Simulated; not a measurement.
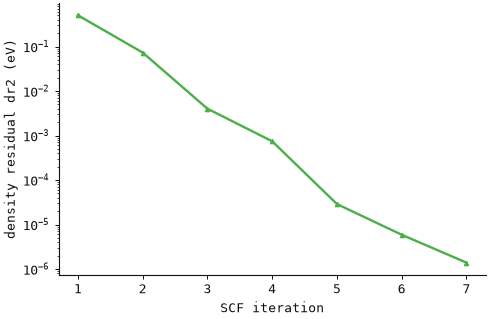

The plot shows the SCF iterations of a calculation: density residual dr2. The starting density is a sum of atomic densities corrected by a trained network.

Program: an electronic-structure code.

```
crystal:
  lattice:
    - [4.259501342, 0.0, 0.0026767578]
    - [0.0, 6.9793889831, 0.0]
    - [-3.0669312722, 0.0, 10.2775455361]
  atoms:
    - { symbol: As, position: [0.4662195398, 0.3499295243, 0.1694975683] }
    - { symbol: As, position: [0.5337804602, 0.8499295243, 0.3305024317] }
    - { symbol: As, position: [0.5337804602, 0.6500704757, 0.8305024317] }
    - { symbol: As, position: [0.4662195398, 0.1500704757, 0.6694975683] }
    - { symbol: As, position: [0.285632194, 0.6228979791, 0.4511272923] }
    - { symbol: As, position: [0.714367806, 0.1228979791, 0.0488727077] }
    - { symbol: As, position: [0.714367806, 0.3771020209, 0.5488727077] }
    - { symbol: As, position: [0.285632194, 0.8771020209, 0.9511272923] }
    - { symbol: La, position: [0.9119747605, 0.6858776427, 0.1396351038] }
    - { symbol: La, position: [0.0880252395, 0.1858776427, 0.3603648962] }
    - { symbol: La, position: [0.0880252395, 0.3255846787, 0.8603648962] }
    - { symbol: La, position: [0.9119747605, 0.8141223573, 0.6396351038] }
basis:
  ecutwfc: 500
  ecutrho_ratio: 4
kpoints:
  mp_grid: { grid: [6, 4, 4] }
hamiltonian:
  xc: r2scan
scf:
  occupations: { method: gaussian, width: 0.05 }
output:
  forces: true
  stress: true
  eigenvalues: true
  write_density: true
  write_potential: true
  elf: true
  volumetric_format: npy
```

Launched with:
```bash
dft run input.yaml --threads 4 --pin off --max-ram 8192MiB --backend cpu --events-out ev --progress --plain --runs-dir out
```

### Was self-consistency reached?

It did not finish: the time limit cut it off after 7 iterations. The residual is still falling at the last step (down to 1.4 × 10⁻⁶).

### Read the residual at the first and at the last step drawn.

It starts near 0.5 and ends near 10⁻⁶ eV.
